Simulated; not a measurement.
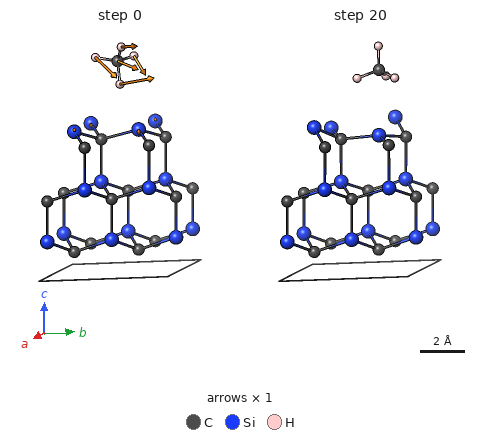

The structure of a slab of composition Si12H4C13 (cut from the F-43m phase) before (left) and after (right) a constrained relaxation, at one scale. The orange arrows give the displacements, at their true length.

A ball-and-stick model of the cell of the calculation, outlined in the plane, without the vacuum (origin shifted), seen slightly off an axis.

Case: 1 CH4 a cell, upright, over a bridge C-Si site. The slab is the (1 1 1) face of SiC with CH4 on it. 12 atoms are held fixed.

Theory: DFT PBE+D3(BJ), scalar-relativistic, plane waves, PAW.

Input file:
```yaml
crystal:
  lattice:
    - [6.1499993378, 0.0, 0.0]
    - [-3.0749996689, 5.3260556598, 0.0]
    - [0.0, 0.0, 25.424235111]
  atoms:
    - { symbol: C, position: [0.5, 0.0, 0.3146604004] }
    - { symbol: C, position: [0.5, 0.5, 0.3146604004] }
    - { symbol: C, position: [0.0, 0.0, 0.3146604004] }
    - { symbol: C, position: [0.0, 0.5, 0.3146604004] }
    - { symbol: Si, position: [0.1666666667, 0.8333333333, 0.3393487215] }
    - { symbol: Si, position: [0.1666666667, 0.3333333333, 0.3393487215] }
    - { symbol: Si, position: [0.6666666667, 0.8333333333, 0.3393487215] }
    - { symbol: Si, position: [0.6666666667, 0.3333333333, 0.3393487215] }
    - { symbol: C, position: [0.6666666667, 0.8333333333, 0.4134136846] }
    - { symbol: C, position: [0.6666666667, 0.3333333333, 0.4134136846] }
    - { symbol: C, position: [0.1666666667, 0.8333333333, 0.4134136846] }
    - { symbol: C, position: [0.1666666667, 0.3333333333, 0.4134136846] }
    - { symbol: Si, position: [0.3333333333, 0.6666666667, 0.4363089778] }
    - { symbol: Si, position: [0.3333333333, 0.1666666667, 0.4363089778] }
    - { symbol: Si, position: [0.8333333333, 0.6666666667, 0.4363089778] }
    - { symbol: Si, position: [0.8333333333, 0.1666666667, 0.4363089778] }
    - { symbol: C, position: [0.8333333333, 0.6666666667, 0.5136910548] }
    - { symbol: C, position: [0.8333333333, 0.1666666667, 0.5136910548] }
    - { symbol: C, position: [0.3333333333, 0.6666666667, 0.5136910548] }
    - { symbol: C, position: [0.3333333333, 0.1666666667, 0.5136910548] }
    - { symbol: Si, position: [0.5, 0.5, 0.5340602852] }
    - { symbol: Si, position: [0.5, 0.0, 0.5340602852] }
    - { symbol: Si, position: [0.0, 0.5, 0.5340602852] }
    - { symbol: Si, position: [0.0, 0.0, 0.5340602852] }
    - { symbol: C, position: [0.8327134892, 0.7932570293, 0.6554130019] }
    - { symbol: H, position: [0.9841629457, 0.860404061, 0.6852978734] }
    - { symbol: H, position: [0.7241852274, 0.8912974596, 0.6608684266] }
    - { symbol: H, position: [0.9166666667, 0.8333333333, 0.6154786638] }
    - { symbol: H, position: [0.7058919546, 0.5880242972, 0.6599991772] }
basis:
  ecutwfc: 420
kpoints:
  mp_grid: { grid: [3, 3, 1] }
hamiltonian:
  xc: pbe
  dispersion: d3bj
scf:
  occupations: { method: gaussian, width: 0.05 }
output:
  forces: true
  eigenvalues: true
  write_density: true
  write_potential: true
  elf: true
  volumetric_format: npy
relax:
  adjacent_minimum: "off"
  f_tol: 0.04
  max_steps: 100
  constraints: [{ sites: [0, 1, 2, 3, 4, 5, 6, 7, 8, 9, 10, 11] }]
efield:
  axis: 3
  dipole_correction: true
  ramp_width: 0.04
```

Launched with:
```bash
dft run input.yaml --threads 2 --pin off --max-ram 5120MiB --backend cpu --events-out ev --progress --plain --runs-dir out
```

### What changed between the two?

H28 moves most: 1.90 Å at 77° to the normal (+c side). By element the largest moves are H 1.90 Å, C 1.19 Å, Si 0.27 Å. The cell stays as it was. Some distances before and after: C18–Si24 1.849 → 1.799 Å, C17–Si23 1.849 → 1.896 Å, C17–Si24 1.849 → 1.809 Å, C18–Si22 1.849 → 1.889 Å. Bond angles that change, for instance: Si15–C17–Si24 106.3° → 97.2°, Si13–C19–Si21 106.3° → 98.1°, Si15–C17–Si21 106.3° → 98.8°. After 17 accepted moves (20 points after the start) the energy has fallen by 0.249 eV per cell of the calculation. The largest force component left free by the constraints goes from 0.69 to 0.02 eV/Å. The line search rejected the trial step at point 10 of the run, counted from 0. 2 steps only repeated the SCF at the same geometry. The forces were under the threshold at step 16 (counted from 0), but the run went on from there. Cost: 11 min on 2 threads of Arm Neoverse V1, on a shared host, peak memory 1.2 GiB.

Limits of the set-up: the periodic images lie only 6.1 Å apart, so the values are limited by the cell's size.
